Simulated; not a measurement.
# Single-point calculation of Hf₆HO₁₃ (part 2 of 2)

Hf₆HO₁₃ (slab, 40 atoms in the cell); DFT PBE+D3(BJ), scalar-relativistic, plane waves, PAW, no spin polarisation; cutoff 420 eV, 3×3×1 k-mesh, Gaussian smearing of 0.05 eV. The structure derives from an entry of the Crystallography Open Database. It belongs to a series of runs on one base structure; here: the whole at its places in the relaxed adsorbed structure.

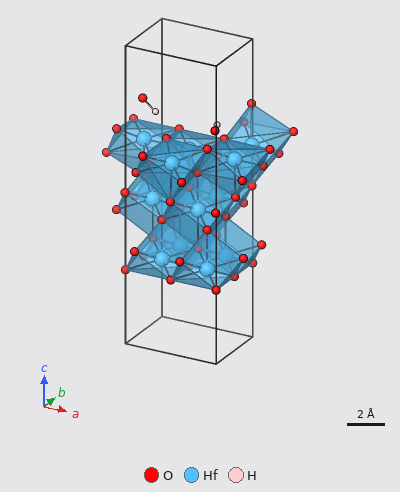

The structure as given in the input (polyhedral view of the cell of the calculation, with the vacuum cut short, seen slightly off an axis; polyhedra are completed across the faces of the cell). An atom can appear more than once, as a periodic image.

**Log, continued**
```
  k-point 0: bands = ["-60.0020", "-59.9933", "-59.9881", "-59.9592", "-59.9486", "-59.9359", "-59.8996", "-59.8561", "-59.8142", "-59.7367", ... 72 levels left out ..., "-9.9087", "-9.8963", "-9.8949", "-9.8837", "-9.8789", "-9.8774", "-9.8675", "-9.8585", "-9.8529", "-9.8526", "-9.8494", "-9.8479", "-9.8401", "-9.8393", "-9.8389", "-9.8353", "-9.8326", "-9.8318", "-9.8276", "-9.8239", "-9.8232", "-9.8176", "-9.8164", "-9.8130", "-9.8110", "-9.8080", "-9.8055", "-9.8028", "-9.7999",
      "-9.7971", "-9.7923", "-9.7789", "-9.7720", "-9.7713", "-9.7664", "-9.7655", "-9.7590", "-9.7583", "-9.7572", "-9.7534", "-9.7498", "-9.7453", "-9.7420", "-9.7384", "-9.7340", "-9.7146", "-9.7063", "-9.7003", "-9.6798", "-9.6751", "-9.6746", "-9.6726", "-9.6633", "-9.6594", "-9.6502", "-9.6497", "-9.6390", "-9.6349", "-9.6312", "-9.6251", "-9.6205", "-9.6163", "-9.6017", "-9.5978", "-9.5881", "-9.5824", "-9.5760", "-9.5594", "-9.5521",
      "-9.5401", "-9.5294", "-9.5179", "-9.5040", "-9.5003", "-9.4716", "-9.4303", "-6.2191", "-5.1132", "-4.8982", "-4.8946", "-4.7847", "-4.0299", "-4.0227", "-3.7630", "-3.6843", "-3.6028", "-3.5090", "-3.3641", "-3.2566", "-3.2395", "-3.1875", "-3.0990", "-3.0416", "-3.0198", "-3.0147", "-3.0048", "-2.9251", "-2.8669", "-2.6906", "-2.6851", "-2.6289", "-2.6077", "-2.5770", "-2.5429", "-2.3705", "-2.2524", "-2.1939", "-2.1149", "-1.5969",
      "-1.3376", "-1.2784", "-1.2756", "-1.1201", "-1.0846", "-0.9546", "-0.9382", "-0.9376", "-0.9350", "-0.9049", "-0.7160", "-0.6729", "-0.6547", "-0.6123", "-0.5850", "-0.5683", "-0.5378", "-0.5078", "-0.4921", "-0.4301", "-0.4292", "-0.4056", "-0.3503", "-0.3146", "-0.2924", "-0.1725", "-0.1221", "-0.0714", "-0.0556", "0.0415", "0.0773", "0.1959", "0.3448", "0.3633", "0.4012", "0.5020", "0.5859", "0.6367", "0.6653", "0.6910",
      "0.8727", "0.9055", "0.9866", "1.0858", "5.1848", "5.2068", "5.2419", "5.2606", "5.3214", "5.4217", "5.5863", "5.6016", "5.6349", "5.6371", "5.6525", "5.6828", "5.7288", "5.8077", "5.9006", "5.9229", "5.9509", "6.0010", "6.1334", "6.2469", "6.2878", "6.3090", "6.3914", "6.4637", "6.5658", "6.6119", "6.6315", "6.6382", "6.6681", "6.6934", "7.0646", "7.0878", "7.3951", "7.7430", "8.0203", "8.1273",
      "8.1392", "8.1922", "8.1993", "8.2578", "8.2814", "8.3312", "8.3873", "8.4372", "8.5012", "8.5748", "8.6317"]
  k-point 1: bands = ["-60.0014", "-59.9930", "-59.9890", "-59.9590", "-59.9485", "-59.9361", "-59.8997", "-59.8561", "-59.8142", "-59.7365", ... 72 levels left out ..., "-9.9077", "-9.8945", "-9.8936", "-9.8823", "-9.8795", "-9.8774", "-9.8696", "-9.8636", "-9.8535", "-9.8528", "-9.8491", "-9.8474", "-9.8402", "-9.8386", "-9.8380", "-9.8332", "-9.8312", "-9.8302", "-9.8260", "-9.8236", "-9.8221", "-9.8207", "-9.8162", "-9.8155", "-9.8141", "-9.8083", "-9.8043", "-9.8016", "-9.8002",
      "-9.7966", "-9.7899", "-9.7759", "-9.7747", "-9.7731", "-9.7696", "-9.7684", "-9.7632", "-9.7601", "-9.7582", "-9.7541", "-9.7507", "-9.7461", "-9.7443", "-9.7413", "-9.7342", "-9.7222", "-9.7138", "-9.7016", "-9.6812", "-9.6785", "-9.6761", "-9.6749", "-9.6648", "-9.6603", "-9.6523", "-9.6498", "-9.6398", "-9.6350", "-9.6297", "-9.6253", "-9.6199", "-9.6181", "-9.6072", "-9.6000", "-9.5959", "-9.5836", "-9.5755", "-9.5600", "-9.5488",
      "-9.5412", "-9.5334", "-9.5243", "-9.5070", "-9.5048", "-9.4735", "-9.4481", "-6.2186", "-5.0439", "-4.4725", "-4.4521", "-4.3489", "-3.8128", "-3.7727", "-3.6503", "-3.6215", "-3.5940", "-3.4767", "-3.4229", "-3.3842", "-3.3178", "-3.2935", "-3.2144", "-3.1490", "-3.1206", "-3.0625", "-2.9905", "-2.7720", "-2.7613", "-2.7143", "-2.6362", "-2.6170", "-2.5734", "-2.4933", "-2.4363", "-2.3768", "-2.3178", "-2.3083", "-2.0792", "-1.7265",
      "-1.7026", "-1.6792", "-1.5074", "-1.4796", "-1.4049", "-1.3623", "-1.3198", "-1.1491", "-1.0924", "-1.0653", "-0.9451", "-0.8702", "-0.8265", "-0.7465", "-0.6985", "-0.6577", "-0.5853", "-0.5477", "-0.5313", "-0.4535", "-0.3270", "-0.2687", "-0.1837", "-0.1218", "-0.0366", "-0.0109", "0.0675", "0.0943", "0.1242", "0.1467", "0.1721", "0.2547", "0.2772", "0.3146", "0.3854", "0.5058", "0.5711", "0.5951", "0.6403", "0.6786",
      "0.8047", "0.8306", "0.9100", "1.0856", "5.3426", "5.3925", "5.4234", "5.4948", "5.5624", "5.6373", "5.6428", "5.6560", "5.6834", "5.7216", "5.8294", "5.8550", "5.9030", "5.9412", "5.9678", "5.9877", "6.1260", "6.1477", "6.2385", "6.2534", "6.2728", "6.3312", "6.4118", "6.4572", "6.4897", "6.5042", "6.6056", "6.6658", "6.7217", "6.7983", "7.1229", "7.1736", "7.7326", "7.8905", "8.1199", "8.1573",
      "8.2287", "8.2701", "8.2862", "8.3320", "8.3911", "8.4922", "8.6024", "8.6356", "8.7350", "8.8041", "8.9131"]
  k-point 2: bands = ["-60.0010", "-59.9942", "-59.9882", "-59.9587", "-59.9490", "-59.9361", "-59.8996", "-59.8561", "-59.8142", "-59.7367", ... 72 levels left out ..., "-9.9073", "-9.8940", "-9.8928", "-9.8862", "-9.8808", "-9.8760", "-9.8672", "-9.8632", "-9.8535", "-9.8532", "-9.8472", "-9.8447", "-9.8386", "-9.8365", "-9.8341", "-9.8335", "-9.8326", "-9.8291", "-9.8274", "-9.8251", "-9.8234", "-9.8197", "-9.8193", "-9.8173", "-9.8167", "-9.8132", "-9.8058", "-9.8026", "-9.8006",
      "-9.7981", "-9.7927", "-9.7752", "-9.7747", "-9.7717", "-9.7682", "-9.7675", "-9.7627", "-9.7588", "-9.7577", "-9.7538", "-9.7498", "-9.7455", "-9.7440", "-9.7410", "-9.7339", "-9.7179", "-9.7134", "-9.6964", "-9.6806", "-9.6791", "-9.6761", "-9.6751", "-9.6649", "-9.6623", "-9.6522", "-9.6504", "-9.6403", "-9.6369", "-9.6312", "-9.6249", "-9.6223", "-9.6187", "-9.6112", "-9.6016", "-9.5906", "-9.5844", "-9.5743", "-9.5598", "-9.5461",
      "-9.5413", "-9.5317", "-9.5223", "-9.5083", "-9.5063", "-9.4730", "-9.4497", "-6.2150", "-5.0386", "-4.4731", "-4.4646", "-4.3446", "-3.8161", "-3.7726", "-3.6594", "-3.6007", "-3.5922", "-3.5289", "-3.3997", "-3.3916", "-3.3179", "-3.2804", "-3.1959", "-3.1589", "-3.1171", "-3.0568", "-2.9901", "-2.8009", "-2.7369", "-2.7120", "-2.6671", "-2.6450", "-2.6047", "-2.4772", "-2.4447", "-2.3619", "-2.3241", "-2.2682", "-2.0935", "-1.7876",
      "-1.7073", "-1.6693", "-1.5042", "-1.4805", "-1.4063", "-1.3704", "-1.3185", "-1.1721", "-1.0766", "-0.9704", "-0.9283", "-0.8822", "-0.8412", "-0.7938", "-0.7001", "-0.6238", "-0.5851", "-0.5292", "-0.4933", "-0.4418", "-0.2823", "-0.2248", "-0.1945", "-0.1524", "-0.0510", "0.0148", "0.0543", "0.1006", "0.1280", "0.1576", "0.1920", "0.2158", "0.2304", "0.2753", "0.4058", "0.5083", "0.5334", "0.6034", "0.6639", "0.6736",
      "0.7850", "0.8423", "0.9451", "1.0676", "5.3436", "5.3788", "5.4505", "5.4781", "5.5301", "5.6205", "5.6423", "5.6574", "5.6966", "5.7420", "5.8185", "5.8524", "5.9017", "5.9283", "5.9488", "6.0678", "6.0905", "6.1822", "6.1934", "6.2514", "6.2811", "6.3159", "6.3867", "6.4480", "6.4811", "6.5345", "6.5750", "6.6795", "6.7022", "6.7852", "7.1404", "7.2536", "7.7421", "7.8898", "8.1668", "8.1986",
      "8.2314", "8.2591", "8.2984", "8.3354", "8.3961", "8.5223", "8.5829", "8.6564", "8.7091", "8.8156", "8.8401"]
  k-point 4: bands = ["-60.0012", "-59.9935", "-59.9886", "-59.9587", "-59.9489", "-59.9361", "-59.8996", "-59.8561", "-59.8142", "-59.7365", ... 72 levels left out ..., "-9.9072", "-9.8941", "-9.8929", "-9.8840", "-9.8808", "-9.8763", "-9.8684", "-9.8635", "-9.8533", "-9.8529", "-9.8475", "-9.8454", "-9.8395", "-9.8376", "-9.8338", "-9.8329", "-9.8316", "-9.8297", "-9.8262", "-9.8247", "-9.8232", "-9.8208", "-9.8185", "-9.8170", "-9.8162", "-9.8123", "-9.8055", "-9.8037", "-9.8014",
      "-9.7979", "-9.7895", "-9.7795", "-9.7749", "-9.7725", "-9.7663", "-9.7653", "-9.7629", "-9.7598", "-9.7573", "-9.7538", "-9.7500", "-9.7464", "-9.7432", "-9.7412", "-9.7343", "-9.7187", "-9.7136", "-9.7011", "-9.6806", "-9.6783", "-9.6770", "-9.6757", "-9.6637", "-9.6621", "-9.6525", "-9.6492", "-9.6394", "-9.6345", "-9.6303", "-9.6249", "-9.6198", "-9.6166", "-9.6096", "-9.6006", "-9.5964", "-9.5817", "-9.5704", "-9.5621", "-9.5539",
      "-9.5413", "-9.5334", "-9.5237", "-9.5071", "-9.5050", "-9.4734", "-9.4474", "-6.2134", "-5.0531", "-4.4754", "-4.4445", "-4.3509", "-3.8148", "-3.7717", "-3.6500", "-3.6193", "-3.5891", "-3.4519", "-3.4165", "-3.3813", "-3.3334", "-3.3078", "-3.2043", "-3.1530", "-3.1167", "-3.0875", "-2.9858", "-2.7948", "-2.7692", "-2.7105", "-2.6569", "-2.6202", "-2.5857", "-2.4829", "-2.4430", "-2.3917", "-2.3248", "-2.2725", "-2.0908", "-1.7451",
      "-1.7149", "-1.6676", "-1.4933", "-1.4761", "-1.4169", "-1.3671", "-1.3141", "-1.1654", "-1.0775", "-1.0017", "-0.9371", "-0.8895", "-0.8263", "-0.7627", "-0.7014", "-0.6503", "-0.5907", "-0.5301", "-0.5063", "-0.4574", "-0.3057", "-0.2639", "-0.1935", "-0.1362", "-0.0499", "-0.0040", "0.0780", "0.1026", "0.1375", "0.1561", "0.1960", "0.2353", "0.2404", "0.3089", "0.3671", "0.5253", "0.5671", "0.6033", "0.6391", "0.6861",
      "0.7665", "0.8574", "0.9344", "1.0747", "5.3335", "5.3679", "5.4565", "5.4949", "5.5313", "5.5974", "5.6413", "5.6653", "5.7052", "5.7334", "5.8182", "5.8460", "5.9027", "5.9339", "5.9614", "5.9966", "6.1257", "6.1812", "6.2323", "6.2521", "6.2695", "6.3163", "6.3711", "6.4459", "6.4828", "6.5202", "6.5816", "6.6700", "6.7039", "6.8112", "7.1177", "7.2646", "7.7422", "7.8934", "8.1471", "8.1909",
      "8.2441", "8.2708", "8.2877", "8.3218", "8.3794", "8.5026", "8.6143", "8.6699", "8.7373", "8.8267", "8.8863"]
```

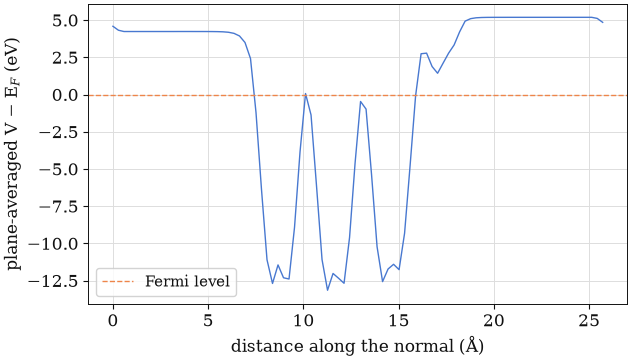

Plane average of the electrostatic potential energy of an electron across the cell, from the Fermi level. The vacuum level lies 5.19 eV above the Fermi level on the upper side and 4.23 eV on the lower.

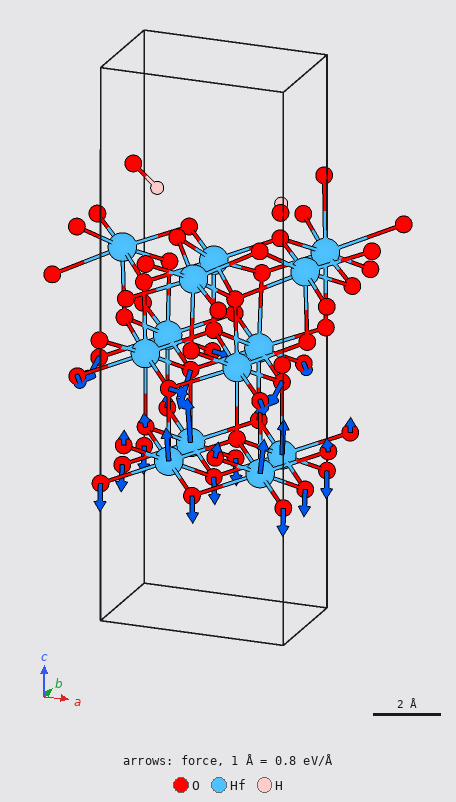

Forces on the atoms as blue arrows (ball-and-stick view of the cell of the calculation, with the vacuum cut short, seen slightly off an axis; bonded neighbours outside the cell are drawn too); the smallest are left out. The largest act on Hf6 (1.10 eV/Å); O15 (1.01 eV/Å); Hf8 (0.88 eV/Å); Hf7 (0.86 eV/Å), among others. Atoms are counted from 1 in the order of the input and aren't labelled in the picture. The geometry is not a stationary point of this energy.

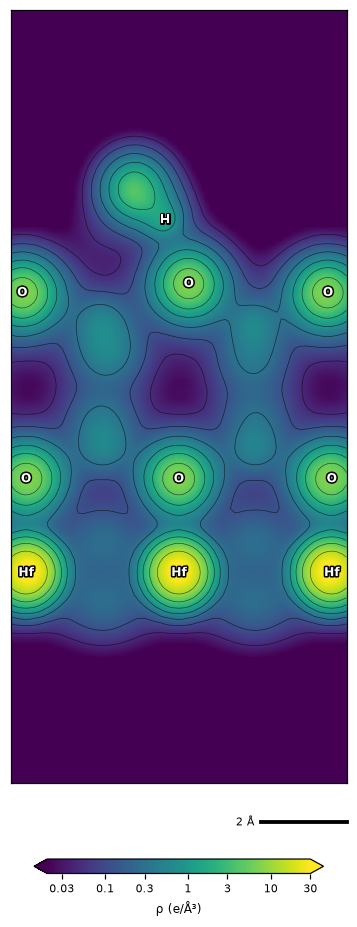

Valence pseudo-density on the (11̄0) plane of the calculation cell, a cut from vacuum to vacuum. Atoms in the plane: Hf, O and H. Hf–O (2.20 Å): the density is about 0.57 e/Å³ at the midpoint. The density dies away to nearly zero in the vacuum. The fields are those of the smooth PAW valence density.

**Results in brief**

| quantity | value |
| --- | --- |
| outcome | converged |
| electrons treated | 470 |
| free energy | −203502.7066 eV |
| vacuum level above the Fermi level, top face | 5.19 eV |
| vacuum level above the Fermi level, bottom face | 4.23 eV |
| Fermi energy | 3.136 eV |
| gap on the k-point mesh | 4.10 eV |
| vacuum level above the Fermi level (upper face) | 5.19 eV |
| largest force (length of the vector) | 1.105 eV/Å |
| wall time | 96 s (CPU time 6.3 min) |
| peak memory | 5.9 GiB |

Spin–orbit coupling is left out, which matters for Hf.

Hardware: 4 threads of Arm Neoverse V1. The host was shared with other jobs. The program was a development build.
